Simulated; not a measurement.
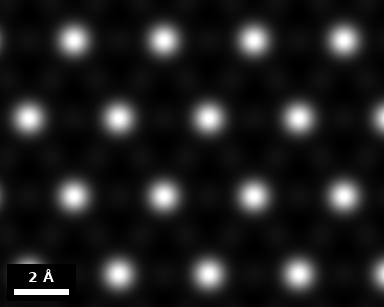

Z-contrast image of BaTiO3 (Pm-3m, No. 221). The image is simulated as a sum over atoms of Z^1.7, blurred by a 0.78 Å probe (no channelling). The probe carries 25 % of its weight in a tail 2.5 times as wide. The display is stretched by a gamma of 0.8; percentages refer to the linear signal. Structure: the end point of a relaxation with DFT, PAW plane waves, pbe.

```yaml
crystal:
  lattice:
    - [4.01921, 0.00000, 0.00000]
    - [0.00000, 4.01921, 0.00000]
    - [0.00000, 0.00000, 4.01921]
  atoms:
    - { symbol: Ba, position: [0.00000, 0.00000, 0.00000] }
    - { symbol: Ti, position: [0.50000, 0.50000, 0.50000] }
    - { symbol: O, position: [0.50000, 0.50000, 0.00000] }
    - { symbol: O, position: [0.50000, 0.00000, 0.50000] }
    - { symbol: O, position: [0.00000, 0.50000, 0.50000] }
```

> Which beam direction gives this image, [210], [211], [110] or [111]? (Directions equivalent by symmetry count as one.)

[111]. The projected cells are 1.80 × 4.02 Å, 90° for [210]; 2.32 × 2.84 Å, 90° for [211]; 2.84 × 4.02 Å, 90° for [110]; 3.28 × 3.28 Å, 120° for [111], and the image repeats as the [111] one does.

Time and hardware: the run behind this (5 atoms in its input) took 27 s of wall time on 2 threads of Arm Neoverse V2. The command was `dft run input.yaml --threads 2 --pin off --max-ram 3584MiB --backend cpu --events-out ev --progress --plain --runs-dir out`. The host was shared, and the program was a development build.
